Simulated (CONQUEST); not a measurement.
**A series of single points on CaF2**

System: CaF2 (Fm-3m, 6 atoms in the cell).
Method: Kohn-Sham DFT of a periodic cell, PBEsol, PseudoDojo NC PBEsol, no spin polarisation (CONQUEST 1.3).

The 7 runs differ only in the geometry, by an even scaling of the cell at fixed fractional positions. The structure derives from an entry of the Crystallography Open Database.

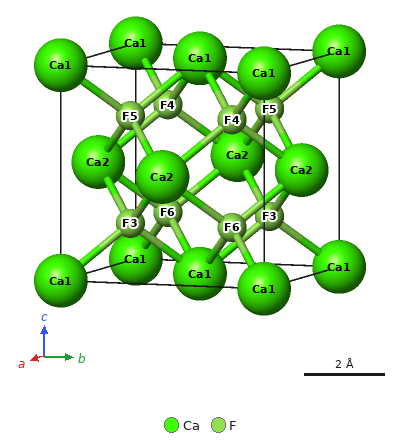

Figure 1. The structure of run 4 (ball-and-stick view of the cell 2 times as large as that of the calculation, set on its symmetry axes, seen at an oblique angle; atoms are numbered from 1 in the order of the input). An atom can appear more than once, as a periodic image.

### Input of run 4
```
IO.Title CaF2
IO.Coordinates coords.dat
IO.FractionalAtomicCoords T
IO.Iprint 2
IO.Iprint_init 1
General.NumberOfSpecies 2
General.PseudopotentialType hamann
AtomMove.TypeOfRun static
AtomMove.FullStress T
Grid.PointsAlongX 48
Grid.PointsAlongY 48
Grid.PointsAlongZ 60
DM.SolutionMethod diagon
Diag.MPMesh T
Diag.GammaCentred T
Diag.MPMeshX 7
Diag.MPMeshY 7
Diag.MPMeshZ 5
Diag.kT 0.00183747
minE.SCTolerance 1e-6
SC.MaxIters 100
IO.AtomChargeOutput T
%block ChemicalSpeciesLabel
1 40.080 Ca
2 19.000 F
%endblock
```

Command:
```bash
OMP_NUM_THREADS=1 Conquest
```

Lattice vectors (Å) and fractional positions of run 4:
```
   3.862217    0.000000    0.000000
   0.000000    3.862217    0.000000
   0.000000    0.000000    5.462000
Ca  0.000000  0.000000  0.000000
Ca  0.500000  0.500000  0.500000
F   0.000000  0.500000  0.250000
F   0.500000  0.000000  0.750000
F   0.000000  0.500000  0.750000
F   0.500000  0.000000  0.250000
```

Run 2 has the same physical settings and fractional positions; its lattice vectors (Å) are:
```
   3.810019    0.000000    0.000000
   0.000000    3.810019    0.000000
   0.000000    0.000000    5.388180
```

### Results, with one run withheld

```tsv
run	volume per atom (Å³)	free energy per atom, from the lowest run given (meV)	pressure (GPa)	gap on the mesh (eV)
1	12.764	6.18	3.93	7.60
2	13.036	?	?	?
3	13.308	0.00	−0.58	7.32
4	13.579	2.31	−2.24	7.19
5	13.851	7.15	−3.51	7.07
6	14.122	14.09	−4.68	6.95
7	14.394	23.21	−6.10	6.84
```

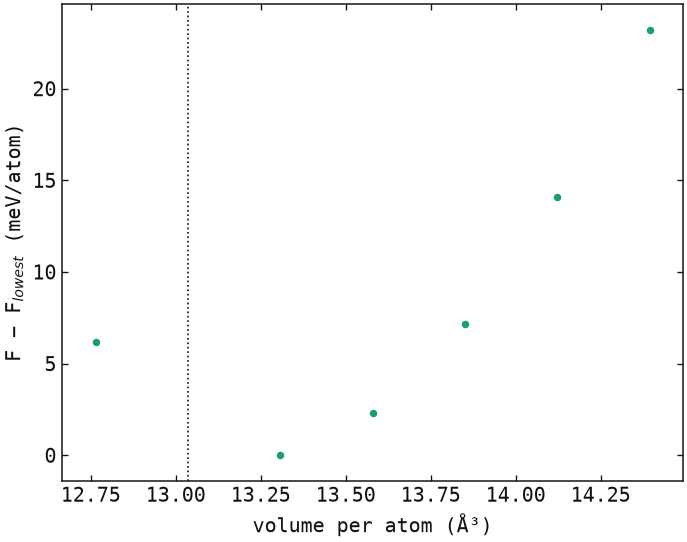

Figure 2. Free energy per atom of the runs given; the dotted line marks run 2.

What should run 2 give?

A cubic polynomial in V^(−2/3) (the Birch–Murnaghan form), fitted to the 6 runs given, misses them by at most 0.11 meV per atom. With x = V^(−2/3) − 0.17507 Å⁻², it reads F = 3.2811 − 1851.5 x + 2.5211e+05 x² + 2.927e+06 x³ (meV per atom). At run 2 it gives 1.17 meV per atom, and the run itself gives 1.24. The slope of the fit gives a pressure −dF/dV of 1.73 GPa there, and the run prints 1.85 GPa. The two needn't agree exactly: the fit is approximate, and the printed stress carries an error of its own. The fit has its minimum at 13.256 Å³ per atom, where V d²F/dV² gives 96.7 GPa: the bulk modulus at this level, since symmetry fixes the shape and the positions. The gap on the mesh goes, without turning, from 7.60 eV in run 1 to 6.84 eV in run 7; run 2 has 7.46 eV. These are gaps of this functional on this mesh, which can miss the band edges; they aren't the measured gap.

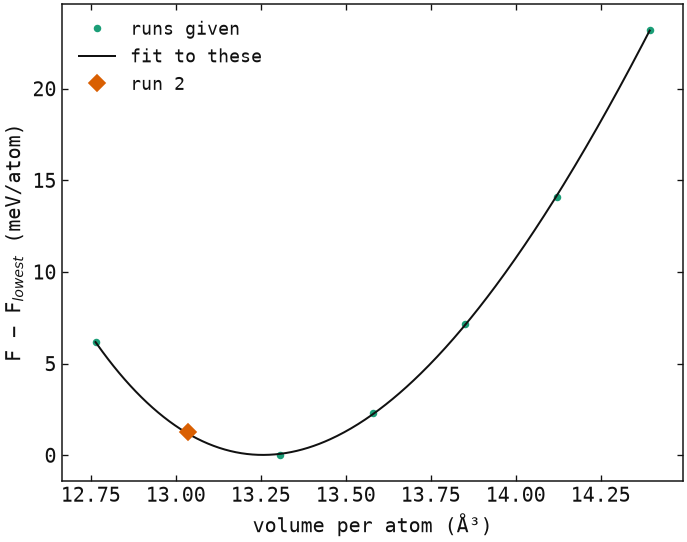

Figure 3. The fit and the withheld run.

### Some lines of the output (run 2)
```
[...]
      Using Fermi-Dirac smearing
          DFT Total Energy                 :      -175.945432773312746 Ha
          DFT Total Energy                 :      -176.011228917297984 Ha
          Free Energy (E-TS)               :      -176.019942624906633 Ha
          DFT Total Energy                 :      -176.020869109776783 Ha
          DFT Total Energy                 :      -176.020977049368696 Ha
          DFT Total Energy                 :      -176.020983668504385 Ha
          DFT Total Energy                 :      -176.020983677342457 Ha
      |* DFT total energy        =      -176.020983677342457 Ha
    force: Average pressure:      1.85328568 GPa
```

Notes: With a small basis of atomic orbitals these values can differ much from converged plane-wave results.

Run times: 7 timed runs behind this (PBEsol equation of state) needed 73 to 93 s of wall time each (median 90 s), on one thread of AMD EPYC 9R45 (Zen 5). The hosts were shared with other jobs, which can slow a run.
